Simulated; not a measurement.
A series of calculations on LiCoO2

## 1. Relaxation

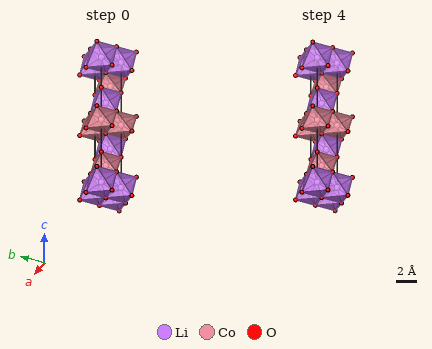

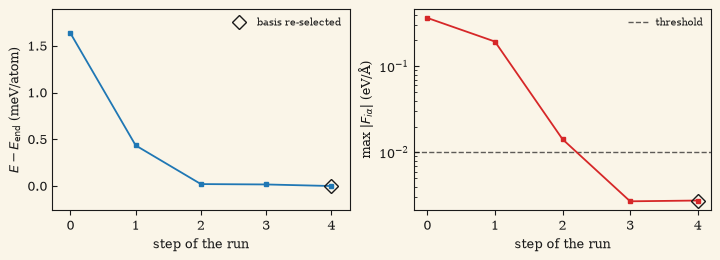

First and last geometry of a relaxation of a crystal of LiCoO2 (set up in R-3m), with the history of the run. The picture is a polyhedral view of the conventional cell (3 times the calculation's cell), seen from a free direction. Lengths and directions refer to the drawn axes.

Case: volume × 0.88, shape and atoms relaxed.

Method: DFT PBE, scalar-relativistic, plane waves, PAW.

The input:
```yaml
crystal:
  lattice:
    - [1.3762231838, 0.7945628257, 4.4056921777]
    - [-1.3762231838, 0.7945628257, 4.4056921777]
    - [0.0, -1.5891256513, 4.4056921777]
  atoms:
    - { symbol: Li, position: [0.0, 0.0, 0.0] }
    - { symbol: Co, position: [0.5, 0.5, 0.5] }
    - { symbol: O, position: [0.2424382399, 0.2424382399, 0.2424382399] }
    - { symbol: O, position: [0.7575617601, 0.7575617601, 0.7575617601] }
basis:
  ecutwfc: 420
kpoints:
  mp_grid: { grid: [12, 12, 12] }
hamiltonian:
  xc: pbe
scf:
  occupations: { method: gaussian, width: 0.02 }
output:
  forces: true
  stress: true
  eigenvalues: true
relax:
  adjacent_minimum: "off"
  f_tol: 0.01
  max_steps: 30
  cell: { stress_tol: 0.1, fix: [volume] }
```

Run as
```bash
dft run input.yaml --threads 1 --pin off --max-ram 2560MiB --backend cpu --events-out ev --progress --plain --runs-dir out
```

**Read the history and describe the run.**

It converged. The largest moves relative to the cell, 0.015 Å, are those of O3 and O4. O4 goes along −c. Co and Li stay in place. The drawn cell changes at constant volume: a = b 2.752 → 2.760 Å (+0.3 %), c 13.217 → 13.141 Å (−0.6 %). Among the contacts that change: Li1–O3 1.992 → 1.983 Å, Co2–O3 1.878 → 1.887 Å. The space group stays R-3m (No. 166). Over 3 accepted moves (4 points after the start) the energy falls by 1.6 meV per atom. The largest force component goes from 0.37 to 0.0028 eV/Å. Pressure: 26.20 GPa at the start and 24.04 GPa at the end. The SCF was repeated once at an unchanged geometry on a basis and grid sized afresh for the cell, which shifted the energy by less than 0.05 meV per atom at most.

## 2. Relaxation

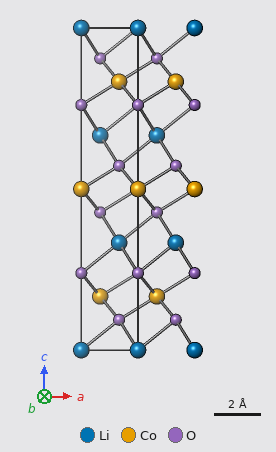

Starting structure of a crystal of LiCoO$_{2}$ (set up in R-3m). The picture is a ball-and-stick view of the conventional cell (3 times the calculation's cell), repeated 2 × 1 × 1 with one cell outlined, seen along the b axis. Lengths and directions refer to the drawn axes.

Case: volume × 1.03, shape and atoms relaxed.

All numbers below come from DFT PBE, scalar-relativistic, plane waves, PAW.

The input:
```yaml
crystal:
  lattice:
    - [1.4385529989, 0.8305489612, 4.7194860697]
    - [-1.4385529989, 0.8305489612, 4.7194860697]
    - [0.0, -1.6610979223, 4.7194860697]
  atoms:
    - { symbol: Li, position: [0.0, 0.0, 0.0] }
    - { symbol: Co, position: [0.5, 0.5, 0.5] }
    - { symbol: O, position: [0.2390472497, 0.2390472497, 0.2390472497] }
    - { symbol: O, position: [0.7609527503, 0.7609527503, 0.7609527503] }
basis:
  ecutwfc: 420
kpoints:
  mp_grid: { grid: [12, 12, 12] }
hamiltonian:
  xc: pbe
scf:
  occupations: { method: gaussian, width: 0.02 }
output:
  forces: true
  stress: true
  eigenvalues: true
relax:
  adjacent_minimum: "off"
  f_tol: 0.01
  max_steps: 30
  cell: { stress_tol: 0.1, fix: [volume] }
```

Launched with:
```bash
dft run input.yaml --threads 1 --pin off --max-ram 2560MiB --backend cpu --events-out ev --progress --plain --runs-dir out
```

Question: Where does the relaxation end?

Answer: The energy falls by 1.2 meV per atom in 2 accepted moves (3 points after the start). Largest force component: 0.26 eV/Å at the start, 0.00039 eV/Å at the end. Pressure: −5.42 GPa at the start and −3.92 GPa at the end. At 1 point the geometry stayed and the basis and grid were re-selected for the new cell (energy shift of less than 0.05 meV per atom at most each time). The largest moves relative to the cell, 0.016 Å, are those of O3 and O4. O3 goes along −c. Li and Co stay in place. The drawn cell changes at constant volume: a = b 2.877 → 2.870 Å (−0.3 %), c 14.158 → 14.230 Å (+0.5 %). Some distances before and after: Li1–O3 2.131 → 2.142 Å, Co2–O3 1.952 → 1.943 Å. The space group stays R-3m (No. 166). The run took 32 s on 1 thread of Arm Neoverse V1, with other jobs on the host, peak memory 0.41 GiB.

## 3. A change

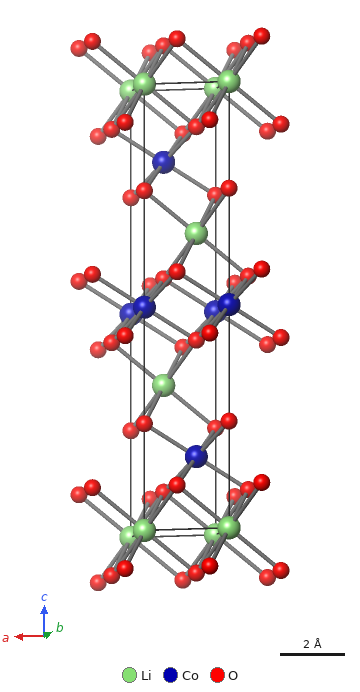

The starting point is a crystal of LiCoO₂ (set up in R-3m). The picture is a ball-and-stick view of the conventional cell (3 times the calculation's cell), seen from a free direction. Lengths and directions refer to the drawn axes.

Level of theory: DFT PBE, scalar-relativistic, plane waves, PAW. (plane-wave cutoff 420 eV; k-point mesh 12 × 12 × 12; occupations gaussian; smearing width 0.02 eV; no spin polarisation)

Change: The volume is changed by −3.0 %. The cell's shape and the atoms are relaxed at that volume.

**Predict the response.**

It costs 3.5 meV per atom. The pressure goes from 0.0 to 4.6 GPa. The drawn cell changes as follows: a = b 2.849 → 2.828 Å (−0.7 %), c 14.020 → 13.804 Å (−1.5 %); the volume changes by −3.0 %. The largest moves relative to the cell, 0.015 Å, are those of O atoms. Li and Co stay in place. Among the bonded contacts that change: Li–O 2.110 → 2.078 Å, Co–O 1.933 → 1.922 Å. The space group stays R-3m (No. 166).

Drawn alike, the variant:

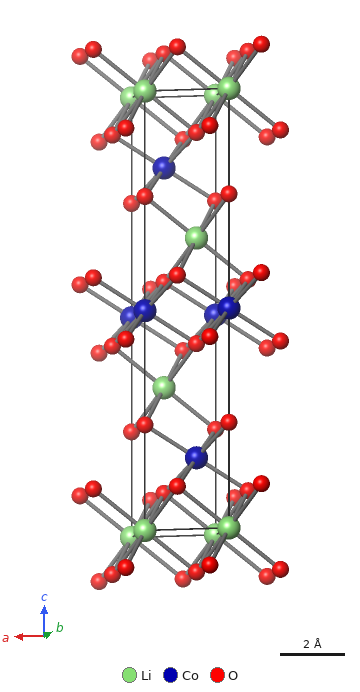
